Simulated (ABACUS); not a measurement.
## NaI: 7 runs along one coordinate

System: NaI (2 atoms in the cell).
Method: Kohn-Sham DFT of a periodic cell, PBE, PseudoDojo NC SR 0.4.1 PBE standard, no spin polarisation (ABACUS 3.10.1).

The 7 runs differ only in the geometry, by an even scaling of the cell at fixed fractional positions. The structure derives from an entry of the Crystallography Open Database.

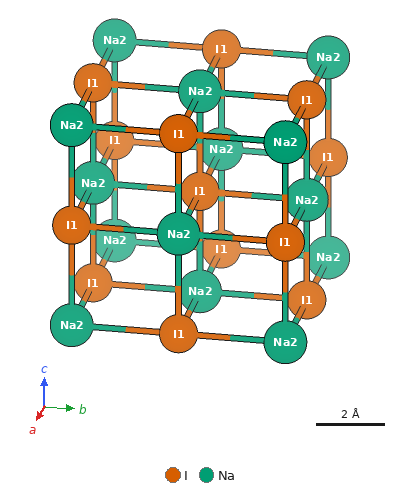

Figure 1. The structure of run 4 (ball-and-stick view of the cell 4 times as large as that of the calculation, set on its symmetry axes, seen at an oblique angle; atoms are numbered from 1 in the order of the input).

### Input of run 4
```
INPUT_PARAMETERS
suffix              NaI
calculation         scf
basis_type          pw
pseudo_dir          ./
symmetry            1
dft_functional      pbe
ecutwfc             89
pseudo_rcut         10
nspin               1
nbands              12
ks_solver           dav
smearing_method     fd
smearing_sigma      0.00367493
scf_thr             1e-08
scf_nmax            100
mixing_type         broyden
mixing_beta         0.7
cal_force           1
cal_stress          1
kpar                4
```

### File STRU of run 4
```
ATOMIC_SPECIES
I 126.9045 I.upf
Na 22.9898 Na.upf

LATTICE_CONSTANT
1.8897261246

LATTICE_VECTORS
0.0000000000 3.2364000000 3.2364000000
3.2364000000 0.0000000000 3.2364000000
3.2364000000 3.2364000000 0.0000000000

ATOMIC_POSITIONS
Direct

I
0.0
1
0.5000000000 0.5000000000 0.5000000000 1 1 1

Na
0.0
1
0.0000000000 0.0000000000 0.0000000000 1 1 1
```

### File KPT of run 4
```
K_POINTS
0
Gamma
7 7 7 0 0 0
```

Command:
```bash
OMP_NUM_THREADS=1 mpirun -np 4 abacus > log
```

Run 6 differs from it as follows:
```diff
-0.0000000000 3.2364000000 3.2364000000
-3.2364000000 0.0000000000 3.2364000000
-3.2364000000 3.2364000000 0.0000000000
+0.0000000000 3.2789890945 3.2789890945
+3.2789890945 0.0000000000 3.2789890945
+3.2789890945 3.2789890945 0.0000000000
```

### Results, with one run withheld

| run | volume per atom (Å³) | free energy per atom, from the lowest run given (meV) | pressure (GPa) | gap on the mesh (eV) |
| --- | --- | --- | --- | --- |
| 1 | 31.865 | 13.83 | 1.65 | 3.81 |
| 2 | 32.543 | 7.83 | 1.20 | 3.75 |
| 3 | 33.221 | 3.65 | 0.79 | 3.69 |
| 4 | 33.899 | 1.10 | 0.43 | 3.64 |
| 5 | 34.577 | 0.00 | 0.10 | 3.59 |
| 6 | 35.255 | ? | ? | ? |
| 7 | 35.933 | 1.54 | −0.44 | 3.49 |

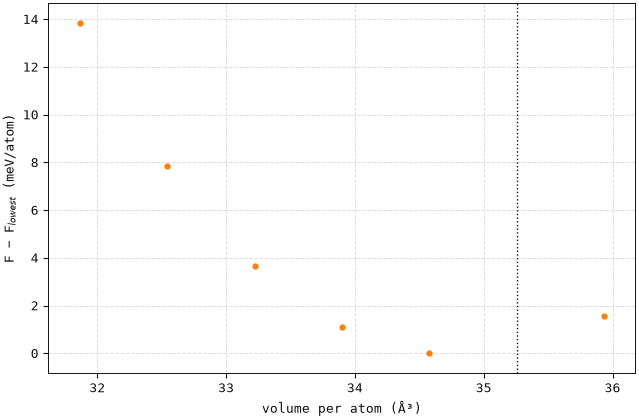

Figure 2. Free energy per atom of the runs given; the dotted line marks run 6.

Estimate the energy of run 6 from the others.

A cubic polynomial in V^(−2/3) (the Birch–Murnaghan form), fitted to the 6 runs given, misses them by under 0.01 meV per atom. With x = V^(−2/3) − 0.09598 Å⁻², it reads F = 1.9289 + 1849.6 x + 4.3138e+05 x² + 1.8962e+06 x³ (meV per atom). At run 6 it gives 0.19 meV per atom, and the run itself gives 0.20. The slope of the fit gives a pressure −dF/dV of −0.19 GPa there, and the run prints −0.18 GPa. The fit has its minimum at 34.807 Å³ per atom, where V d²F/dV² gives 15.1 GPa: the bulk modulus at this level, since symmetry fixes the shape and the positions. The gap on the mesh goes, without turning, from 3.81 eV in run 1 to 3.49 eV in run 7; run 6 has 3.54 eV. These are gaps of this functional on this mesh, which can miss the band edges; they aren't the measured gap.

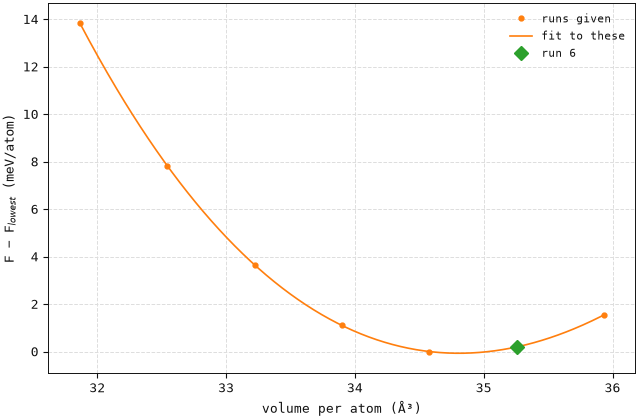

Figure 3. The fit and the withheld run.

### Some lines of the output (run 6)
```
[...]
                          Volume (Bohr^3) = 475.824
                             Volume (A^3) = 70.5098
 E_Fermi        0.1983682278         2.6989382006
 E_Fermi        0.2004373885         2.7270905762
 E_Fermi        0.2018791385         2.7467065909
 E_Fermi        0.2029403062         2.7611445178
 E_Fermi        0.2029338742         2.7610570061
 E_KS(sigma->0) -117.4910629174      -1598.5479197534
 E_Fermi        0.2029632220         2.7614563036
 final etot is -1598.5479198 eV
 EFERMI = 2.7614563036 eV
 TOTAL-PRESSURE: -1.846584 KBAR
 !FINAL_ETOT_IS -1598.5479197534211835 eV
```

Run times: 7 timed runs behind this (PBE equation of state; inputs of 2 atoms) needed 7.7 to 8.6 s of wall time each (median 8.1 s), on 4 MPI ranks of AMD EPYC 7B13 (Zen 3). The hosts were shared, so the times are rough.
